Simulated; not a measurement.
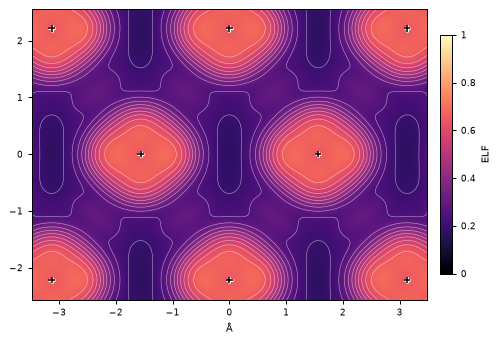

The ELF on a plane through atoms (crosses mark nuclei in the plane).

These are results of Kohn-Sham DFT of a periodic cell, HSE03, built-in PAW, not measurements.

Candidates:
A. Pt, a = 3.13 Å, b = 3.13 Å, c = 3.13 Å, α = 90.00°, β = 90.00°, γ = 90.00°. Space group Im-3m; a cell that goes back to a database of computed crystals (as listed there, or changed since), not necessarily the ambient phase.
B. Ni, a = 2.77 Å, b = 2.77 Å, c = 2.77 Å, α = 90.00°, β = 90.00°, γ = 90.00°. Space group Im-3m; a cell that goes back to a database of computed crystals (as listed there, or changed since), not necessarily the ambient phase; computed pressure about 7 GPa in this cell; spin-polarised.

Which candidate gave the map?

Answer. Candidate A: Pt on the (011) plane of the conventional cell, which holds Pt. Pt–Pt (2.71 Å): the ELF is about 0.30 at the midpoint (no localised pair shows between them).

Wall-clock times: HSE03 band structure, 42 s; HSE03 cell relaxation, 43 s. They ran on one NVIDIA H100 GPU, with 2 threads of AMD EPYC 7R13 (Zen 3). The times give a sense of scale, and aren't a controlled comparison. The hosts were shared, and the program was a development build.
